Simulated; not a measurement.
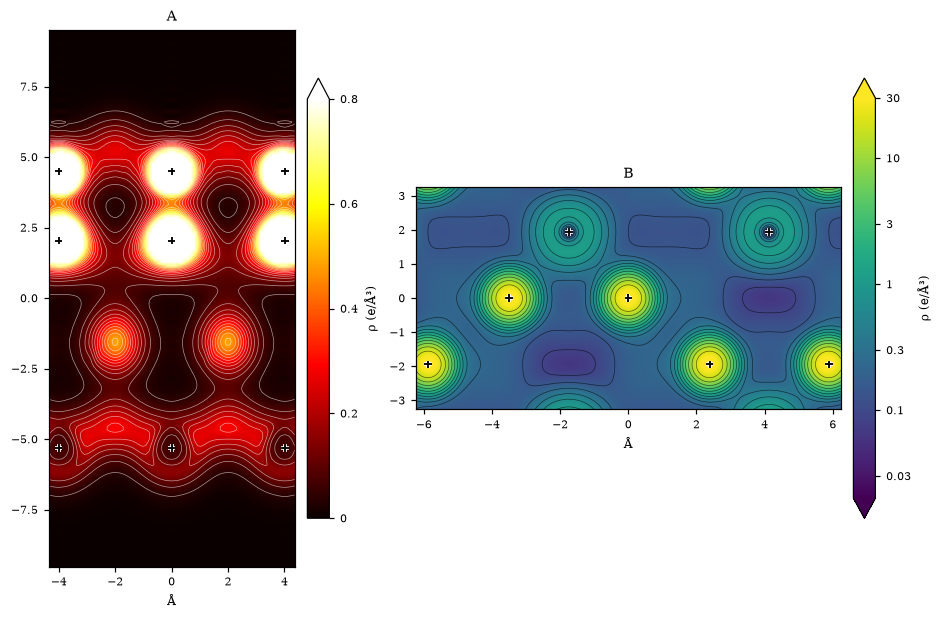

The valence charge density (pseudo) of 2 systems, each on a plane through atoms (crosses mark nuclei in the plane).

The calculation used DFT PBEsol, scalar-relativistic, plane waves, PAW.

System 1: Hf2S, the (110) plane of the conventional cell. Space group P6₃/mmc; a structure from a database of computed crystals, not necessarily the ambient phase; changed on purpose from its base cell (volume × 1.02, shape and atoms relaxed); computed pressure about −3 GPa in this cell.

```
CELL_PARAMETERS angstrom
3.36608 0.00000 0.00000
-1.68304 2.91511 0.00000
0.00000 0.00000 11.76012
ATOMIC_POSITIONS crystal
Hf 0.66667 0.33333 0.89863
Hf 0.33333 0.66667 0.39863
Hf 0.66667 0.33333 0.60137
Hf 0.33333 0.66667 0.10137
S 0.00000 0.00000 0.75000
S 0.00000 0.00000 0.25000
```

System 2: AlGaAs2 (slab), the (010) plane of the calculation cell, a cut from vacuum to vacuum. Not relaxed (largest force component 0.6 eV/Å).

```yaml
crystal:
  lattice:
    - [4.00854, 0.00000, 0.00000]
    - [-2.00427, 3.47150, 0.00000]
    - [0.00000, 0.00000, 25.63000]
  atoms:
    - { symbol: Al, position: [0.66667, 0.33333, 0.29263] }
    - { symbol: As, position: [0.00000, 0.00000, 0.32430] }
    - { symbol: Ga, position: [0.00000, 0.00000, 0.42002] }
    - { symbol: As, position: [0.33333, 0.66667, 0.45204] }
    - { symbol: Al, position: [0.33333, 0.66667, 0.54796] }
    - { symbol: As, position: [0.66667, 0.33333, 0.57963] }
    - { symbol: Ga, position: [0.66667, 0.33333, 0.67535] }
    - { symbol: As, position: [0.00000, 0.00000, 0.70737] }
```

Match each panel to its system.

Answer. Panel A is system 2, AlGaAs2: the plane holds Al, As and Ga. Ga–As (2.45 Å): ρ at the midpoint is about 0.46 e/Å³. Panel B is system 1, Hf2S: the plane holds Hf and S. Hf–S (2.61 Å): ρ is about 0.37 e/Å³ halfway.

Wall-clock times: PBEsol single point (8 atoms), 33 s on one thread of Intel Xeon Platinum 8375C (Ice Lake); PBEsol fixed-volume relaxation (6 atoms), 1.9 min on 2 threads of Intel Xeon Platinum 8259CL (Skylake/Cascade Lake). Launch command of the longer: `dft run input.yaml --threads 2 --pin off --max-ram 6144MiB --backend cpu --events-out ev --progress --plain --runs-dir out`. This isn't a like-for-like benchmark. The hosts were shared, so the times are rough. The program was a development build.
